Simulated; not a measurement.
Geometry relaxation, with input and output: MgCO3 (part 1 of 2)

- system: MgCO3 (10 atoms in the cell)
- method: DFT, PBE, plane waves, PAW, no spin polarisation

The structure derives from an entry of the Crystallography Open Database. Figures and captions count atoms from 1; the log counts them from 0 in places.

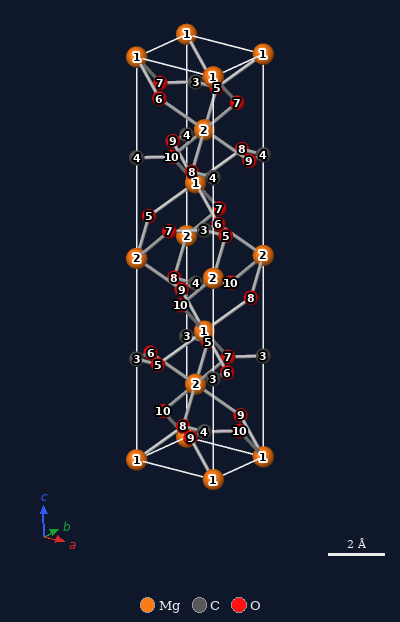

Figure 1. The input geometry (ball-and-stick view of the cell 3 times as large as that of the calculation, set on its symmetry axes, seen slightly off an axis; atoms are numbered from 1 in the order of the input).

## The input
```yaml
crystal:
  lattice:
    - [2.3029151858, 1.3295887024, 4.9402581535]
    - [-2.3029151858, 1.3295887024, 4.9402581535]
    - [0.0, -2.6591774049, 4.9402581535]
  atoms:
    - { symbol: Mg, position: [0.0, 0.0, 0.0] }
    - { symbol: Mg, position: [0.5, 0.5, 0.5] }
    - { symbol: C, position: [0.25, 0.25, 0.25] }
    - { symbol: C, position: [0.75, 0.75, 0.75] }
    - { symbol: O, position: [0.5274198204, 0.9725801796, 0.25] }
    - { symbol: O, position: [0.25, 0.5274198204, 0.9725801796] }
    - { symbol: O, position: [0.9725801796, 0.25, 0.5274198204] }
    - { symbol: O, position: [0.4725801796, 0.0274198204, 0.75] }
    - { symbol: O, position: [0.75, 0.4725801796, 0.0274198204] }
    - { symbol: O, position: [0.0274198204, 0.75, 0.4725801796] }
basis:
  ecutwfc: 420
kpoints:
  mp_grid: { grid: [3, 3, 3] }
hamiltonian:
  xc: pbe
scf:
  occupations: { method: fixed }
output:
  forces: true
  stress: true
  eigenvalues: true
  write_density: true
  write_potential: true
  elf: true
  volumetric_format: npy
relax:
  adjacent_minimum: "off"
  f_tol: 0.01
  max_steps: 30
  cell: { stress_tol: 0.1, fix: [volume] }
```

Machine: 1 thread of Intel Xeon @ 2.50GHz (Skylake/Cascade Lake), 64 GiB of memory available, shared host.

Launched with:
```bash
dft run input.yaml --threads 1 --pin off --max-ram 2560MiB --backend cpu --events-out ev --progress --plain --runs-dir out
```

## What the program printed
```
Engine: dft, x86_64-unknown-linux-gnu
Pseudopotentials: kind: paw
Pseudopotential: Mg, paw, valence charge 10, recommended cutoff 420 eV (normal), Mg.paw
Pseudopotential: C, paw, valence charge 4, recommended cutoff 420 eV (normal), C.paw
Pseudopotential: O, paw, valence charge 6, recommended cutoff 420 eV (normal), O.paw
Functional definition: PBE
  parameter kappa = 0.804
  parameter beta = 0.06672455060314922
  exchange = pbe_x(kappa = kappa, mu = beta*pi^2/3)
  correlation = pbe_c(beta = beta)
Crystal: 10 atoms, lattice volume = 90.760 Å³
Basis set: ecut = 420 eV, 1763 PW (Γ), exchange–correlation on 80×80×80 points (8 copies of the dense FFT grid, shifted against one another)
Bands: 42, of which v1, the nominal top of the filled ones, is band 32 counted from 1 (31 counted from 0)
Symmetry: 12 space group operations
Space group: R-3c (ITA 167), of the structure as read, at distance tolerance 4.5e-5 Å
k-points: 6 of 27
Non-local potential: Mg, projectors of the file, l = 0: 3, l = 1: 2, l = 2: 1
Non-local potential: C, projectors of the file, l = 0: 2, l = 1: 2, l = 2: 1
Non-local potential: O, projectors of the file, l = 0: 2, l = 1: 2, l = 2: 1
PAW form: soft (Blöchl's): semilocal exchange-correlation on the pseudo side does not see the compensation charge
PAW one-centre angular grid: Mg, 110 points (default); XC on 64 Gauss nodes
PAW one-centre angular grid: C, 110 points (default); XC on 64 Gauss nodes
PAW one-centre angular grid: O, 110 points (default); XC on 64 Gauss nodes
Initial density: superposition of atomic densities (neutral atoms: chi_scale 0, normalization atom), corrected by the library's trained network
Initial wavefunctions: pseudopotential atomic-orbital guess
Functional: x = pbe(κ = 0.804, μ = 0.2195149727645171), c = pbe(β = 0.06672455060314922)
SCF iter   1: F=—  HF=-7759.471778 eV  |F-HF|=—  |Δ(HF+E_count)|=         —  Δρ=1.37e-3  dr2=3.12e-4  ethr=1.77e-3  ⟨swp⟩=4.8  Hψ=911  notcnv=0  defer=46
preconditioner: auto → Resta (q_TF=auto, 2.574 Å⁻¹)  ε∞=3.2  [insulator: Δε(μ)=5.186 eV  Ē_g=18.164 eV  n_scr=22 (ndim 8)  ℏωp=27.0 eV  f_vac=0.003  ε∞_Penn≈3.2]
SCF iter   2: F=—  HF=-7759.473031 eV  |F-HF|=—  |Δ(HF+E_count)|=   1.25e-3  Δρ=7.27e-4  dr2=8.23e-5  ethr=4.87e-7  ⟨swp⟩=3.2  Hψ=607  notcnv=0  defer=48
SCF iter   3: F=—  HF=-7759.473764 eV  |F-HF|=—  |Δ(HF+E_count)|=   7.33e-4  Δρ=2.98e-4  dr2=1.36e-5  ethr=1.29e-7  ⟨swp⟩=2.0  Hψ=416  notcnv=0  defer=48
SCF iter   4: F=—  HF=-7759.473917 eV  |F-HF|=—  |Δ(HF+E_count)|=   1.52e-4  Δρ=7.11e-5  dr2=1.71e-6  ethr=2.13e-8  ⟨swp⟩=2.0  Hψ=375  notcnv=0  defer=48
SCF iter   5: F=—  HF=-7759.473921 eV  |F-HF|=—  |Δ(HF+E_count)|=   4.21e-6  Δρ=2.20e-5  dr2=2.37e-7  ethr=2.67e-9  ⟨swp⟩=2.0  Hψ=375  notcnv=0  defer=48
SCF iter   6: F=-7759.473921 eV  HF=-7759.473921 eV  |F-HF|=1.80e-8  |Δ(HF+E_count)|=   2.13e-7  Δρ=4.37e-6  dr2=9.24e-9  ethr=1.56e-10  ⟨swp⟩=18.5  Hψ=2160  notcnv=0
SCF 1 converged in 6 iterations: F = -7759.473921 eV  dr2 = 9.24e-9
  greatest PAW one-centre occupation: 1.000 electrons in one spin orbital (limit 2), on the Mg atom at site 1 (counted from 0), in its partial waves of l = 0
relax step   1: F+E_penalty+E_count = -7759.47392113 eV  Δ(F+E_penalty+E_count) = +0.000e0 eV  max|allowed force component| = 7.430e-1 eV/Å  Δτ_max = 0.0000 Å  P = +9.893 GPa  Ω = 90.760 Å³  fix = [volume]  reactions: volume +9.893 GPa  (6 SCF iters, dr2 threshold 1.00e-7 eV, accepted)
Initial density: handed on by an earlier stage of this run
Initial wavefunctions: those handed on with the density
iter 1 solved again at ethr=5.42e-6 eV; its pass at ethr=3.10e-3 eV (dr2=3.47e-3 eV) is discarded
SCF iter   1: F=—  HF=-7759.497948 eV  |F-HF|=—  |Δ(HF+E_count)|=         —  Δρ=2.50e-3  dr2=3.34e-3  ethr=5.42e-6  ⟨swp⟩=2.0  Hψ=1052  notcnv=0  defer=48
preconditioner: auto → Resta (q_TF=auto, 2.574 Å⁻¹)  ε∞=3.2  [insulator: Δε(μ)=5.150 eV  Ē_g=18.081 eV  n_scr=22 (ndim 8)  ℏωp=27.0 eV  f_vac=0.003  ε∞_Penn≈3.2]
SCF iter   2: F=—  HF=-7759.497047 eV  |F-HF|=—  |Δ(HF+E_count)|=   9.01e-4  Δρ=1.01e-3  dr2=4.30e-4  ethr=5.22e-6  ⟨swp⟩=2.0  Hψ=343  notcnv=0  defer=48
SCF iter   3: F=—  HF=-7759.497003 eV  |F-HF|=—  |Δ(HF+E_count)|=   4.39e-5  Δρ=2.65e-4  dr2=3.07e-5  ethr=6.72e-7  ⟨swp⟩=2.0  Hψ=387  notcnv=0  defer=48
SCF iter   4: F=—  HF=-7759.497004 eV  |F-HF|=—  |Δ(HF+E_count)|=   1.40e-6  Δρ=8.49e-5  dr2=4.12e-6  ethr=4.80e-8  ⟨swp⟩=2.5  Hψ=382  notcnv=0  defer=48
SCF iter   5: F=-7759.497006 eV  HF=-7759.497006 eV  |F-HF|=1.52e-7  |Δ(HF+E_count)|=   1.53e-6  Δρ=1.59e-5  dr2=2.03e-7  ethr=1.56e-9  ⟨swp⟩=17.3  Hψ=2299  notcnv=0
SCF 2 converged in 5 iterations: F = -7759.497006 eV  dr2 = 2.03e-7
relax step   2: F+E_penalty+E_count = -7759.49700589 eV  Δ(F+E_penalty+E_count) = -2.308e-2 eV  max|allowed force component| = 2.131e-1 eV/Å  Δτ_max = 0.0028 Å  P = +7.757 GPa  Ω = 90.760 Å³  fix = [volume]  reactions: volume +7.757 GPa  (5 SCF iters, dr2 threshold 1.00e-6 eV, accepted)
iter 1 solved again at ethr=1.27e-6 eV; its pass at ethr=3.10e-3 eV (dr2=8.11e-4 eV) is discarded
SCF iter   1: F=—  HF=-7759.499261 eV  |F-HF|=—  |Δ(HF+E_count)|=         —  Δρ=1.27e-3  dr2=8.54e-4  ethr=1.27e-6  ⟨swp⟩=2.8  Hψ=903  notcnv=0  defer=48
preconditioner: auto → Resta (q_TF=auto, 2.574 Å⁻¹)  ε∞=3.2  [insulator: Δε(μ)=5.130 eV  Ē_g=18.073 eV  n_scr=22 (ndim 8)  ℏωp=27.0 eV  f_vac=0.003  ε∞_Penn≈3.2]
SCF iter   2: F=—  HF=-7759.499023 eV  |F-HF|=—  |Δ(HF+E_count)|=   2.38e-4  Δρ=4.96e-4  dr2=1.01e-4  ethr=1.27e-6  ⟨swp⟩=2.2  Hψ=337  notcnv=0  defer=48
SCF iter   3: F=—  HF=-7759.499002 eV  |F-HF|=—  |Δ(HF+E_count)|=   2.06e-5  Δρ=1.08e-4  dr2=3.38e-6  ethr=1.57e-7  ⟨swp⟩=2.0  Hψ=339  notcnv=0  defer=48
SCF iter   4: F=-7759.499003 eV  HF=-7759.499003 eV  |F-HF|=2.44e-7  |Δ(HF+E_count)|=   5.42e-7  Δρ=4.20e-5  dr2=4.18e-7  ethr=1.56e-9  ⟨swp⟩=16.8  Hψ=2291  notcnv=0
SCF 3 converged in 4 iterations: F = -7759.499003 eV  dr2 = 4.18e-7
  Residual-converged pass: ⟨swp⟩=1.0  Hψ=276  notcnv=0  max |occ|·‖R‖ = 6.9e-9 eV (tolerance 1.0e-8 eV)  dr2=4.18e-7  dr2_onsite=5.27e-8  max |Δocc| = 0.0e0
relax step   3: F+E_penalty+E_count = -7759.49900302 eV  Δ(F+E_penalty+E_count) = -1.997e-3 eV  max|allowed force component| = 1.348e-2 eV/Å  Δτ_max = 0.0033 Å  P = +7.112 GPa  Ω = 90.760 Å³  energy of the carried Pulay correction = +3.267e-16 eV  fix = [volume]  reactions: volume +7.112 GPa  (4 SCF iters, dr2 threshold 1.00e-6 eV, accepted)
iter 1 solved again at ethr=1.33e-8 eV; its pass at ethr=3.10e-3 eV (dr2=8.53e-6 eV) is discarded
SCF iter   1: F=—  HF=-7759.499007 eV  |F-HF|=—  |Δ(HF+E_count)|=         —  Δρ=1.56e-4  dr2=8.86e-6  ethr=1.33e-8  ⟨swp⟩=2.0  Hψ=935  notcnv=0  defer=21
preconditioner: auto → Resta (q_TF=auto, 2.574 Å⁻¹)  ε∞=3.2  [insulator: Δε(μ)=5.126 eV  Ē_g=18.078 eV  n_scr=22 (ndim 8)  ℏωp=27.0 eV  f_vac=0.003  ε∞_Penn≈3.2]
SCF iter   2: F=—  HF=-7759.499020 eV  |F-HF|=—  |Δ(HF+E_count)|=   1.30e-5  Δρ=7.41e-5  dr2=1.60e-6  ethr=1.33e-8  ⟨swp⟩=2.0  Hψ=316  notcnv=0  defer=21
SCF iter   3: F=—  HF=-7759.499020 eV  |F-HF|=—  |Δ(HF+E_count)|=   3.45e-7  Δρ=1.27e-5  dr2=7.88e-8  ethr=2.49e-9  ⟨swp⟩=2.0  Hψ=325  notcnv=0  defer=21
SCF iter   4: F=—  HF=-7759.499020 eV  |F-HF|=—  |Δ(HF+E_count)|=   6.72e-8  Δρ=5.03e-6  dr2=1.54e-8  ethr=1.77e-11  ⟨swp⟩=13.3  Hψ=1949  notcnv=0
SCF iter   5: F=-7759.499020 eV  HF=-7759.499020 eV  |F-HF|=8.70e-10  |Δ(HF+E_count)|=  7.84e-10  Δρ=1.47e-6  dr2=1.06e-9  ethr=1.77e-11  ⟨swp⟩=8.0  Hψ=1381  notcnv=0
SCF 4 converged in 5 iterations: F = -7759.499020 eV  dr2 = 1.06e-9
relax step   4: F+E_penalty+E_count = -7759.49902038 eV  Δ(F+E_penalty+E_count) = -1.735e-5 eV  max|allowed force component| = 6.122e-4 eV/Å  Δτ_max = 0.0004 Å  P = +7.082 GPa  Ω = 90.760 Å³  energy of the carried Pulay correction = +1.633e-16 eV  fix = [volume]  reactions: volume +7.082 GPa  (5 SCF iters, dr2 threshold 1.14e-8 eV, accepted)
Initial wavefunctions: pseudopotential atomic-orbital guess (no wavefunctions were taken with the density)
iter 1 solved again at ethr=5.27e-8 eV; its pass at ethr=3.10e-3 eV (dr2=3.38e-5 eV) is discarded
SCF iter   1: F=—  HF=-7759.497946 eV  |F-HF|=—  |Δ(HF+E_count)|=         —  Δρ=1.02e-4  dr2=6.76e-7  ethr=5.27e-8  ⟨swp⟩=4.5  Hψ=1683  notcnv=0  defer=48
preconditioner: auto → Resta (q_TF=auto, 2.574 Å⁻¹)  ε∞=3.2  [insulator: Δε(μ)=5.126 eV  Ē_g=18.084 eV  n_scr=22 (ndim 8)  ℏωp=27.0 eV  f_vac=0.003  ε∞_Penn≈3.2]
SCF iter   2: F=—  HF=-7759.498004 eV  |F-HF|=—  |Δ(HF+E_count)|=   5.75e-5  Δρ=5.23e-5  dr2=1.79e-7  ethr=1.06e-9  ⟨swp⟩=2.0  Hψ=323  notcnv=0  defer=45
SCF iter   3: F=—  HF=-7759.498018 eV  |F-HF|=—  |Δ(HF+E_count)|=   1.46e-5  Δρ=2.56e-6  dr2=2.72e-9  ethr=2.80e-10  ⟨swp⟩=2.0  Hψ=375  notcnv=0  defer=45
SCF iter   4: F=-7759.498018 eV  HF=-7759.498018 eV  |F-HF|=7.28e-10  |Δ(HF+E_count)|=   1.15e-9  Δρ=6.48e-7  dr2=1.53e-10  ethr=1.00e-12  ⟨swp⟩=17.0  Hψ=1904  notcnv=0
SCF 5 converged in 4 iterations: F = -7759.498018 eV  dr2 = 1.53e-10
relax step   5: F+E_penalty+E_count = -7759.49801830 eV  Δ(F+E_penalty+E_count) = +1.002e-3 eV  max|allowed force component| = 6.628e-4 eV/Å  Δτ_max = 0.0000 Å  P = +7.066 GPa  Ω = 90.760 Å³  fix = [volume]  reactions: volume +7.066 GPa  stress off target by 7.71e-3 GPa on what of the cell is left free  SCF on the basis re-selected at this cell (its energy is not comparable with the rows above)  (4 SCF iters)
```

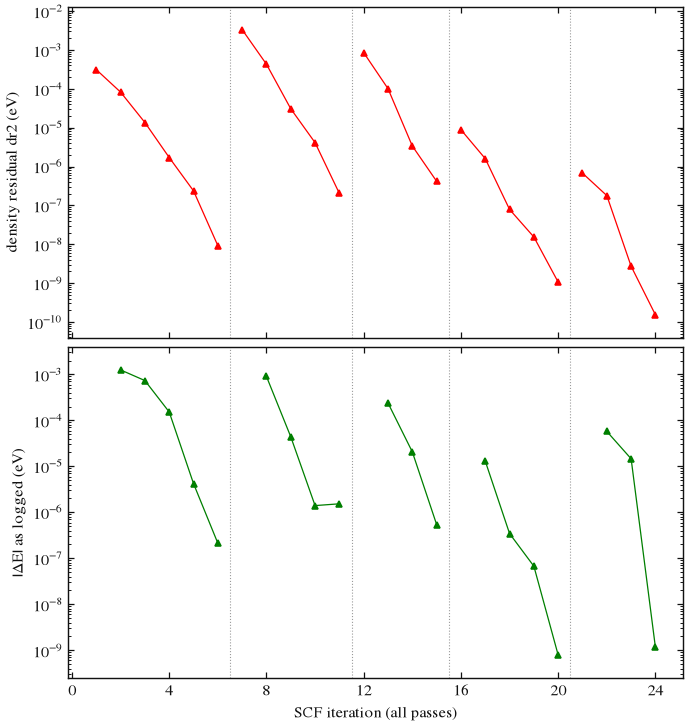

Figure 2. Convergence of the self-consistent field: density residual dr2 and size of the energy change against the SCF iteration. The dotted lines part the SCF passes of the relaxation: geometry steps, rejected trials and re-solves on a re-selected basis. The 5 passes take 4 to 6 iterations each, 24 in all.

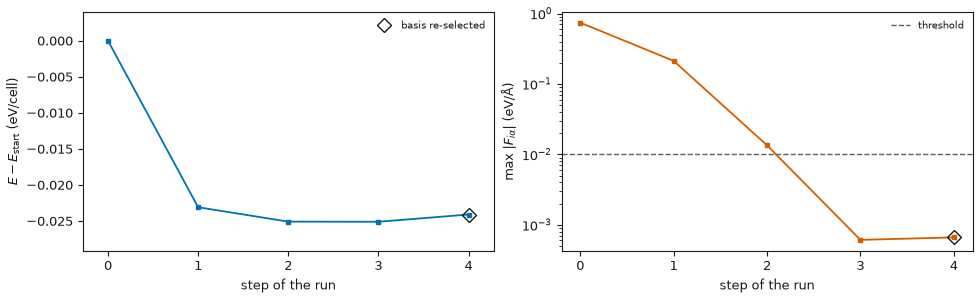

Figure 3. Progress of the relaxation, step by step (the first geometry is step 0 here and step 1 in the log).
